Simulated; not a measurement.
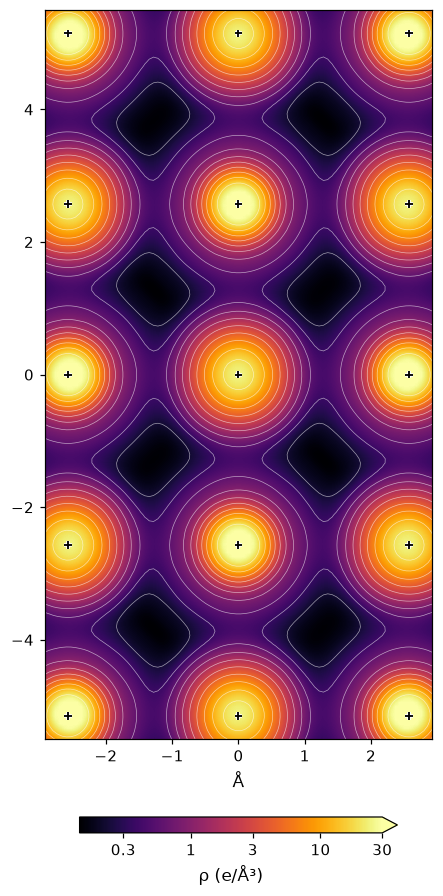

The valence charge density (pseudo) on a plane through atoms (crosses mark nuclei in the plane).

Computed with DFT, PBE, PAW with the program's default frozen-core files, scalar-relativistic.

Candidates:
A. TmBi, a = 6.34 Å, b = 6.34 Å, c = 6.34 Å, α = 90.00°, β = 90.00°, γ = 90.00°. Space group Fm-3m; a cell that goes back to a database of computed crystals (as listed there, or changed since), not necessarily the ambient phase; computed without spin polarisation; no Hubbard U on the f states and no spin–orbit coupling.
B. TbSe, a = 5.15 Å, b = 5.15 Å, c = 5.15 Å, α = 90.00°, β = 90.00°, γ = 90.00°. Space group Fm-3m; computed pressure about 49 GPa in this cell; computed without spin polarisation; no Hubbard U on the f states and no spin–orbit coupling.
C. GdPd₃, a = 4.00 Å, b = 4.00 Å, c = 4.00 Å, α = 90.00°, β = 90.00°, γ = 90.00°. Space group Pm-3m; computed pressure about 15 GPa in this cell; computed without spin polarisation.

**Which candidate gave the map?**

Candidate B: TbSe on the (001) plane of the conventional cell, which holds Tb and Se. Tb–Se (2.57 Å): ρ is about 0.44 e/Å³ halfway.

Timing: 3 timed runs behind this (inputs of 2 to 4 atoms) took 1.7 to 5.5 s of wall time each, on 1 to 2 threads of AMD EPYC 9R45 (Zen 5) or Intel Xeon Platinum 8488C (Sapphire Rapids). The hosts were shared, so the times are rough. The program was a development build.
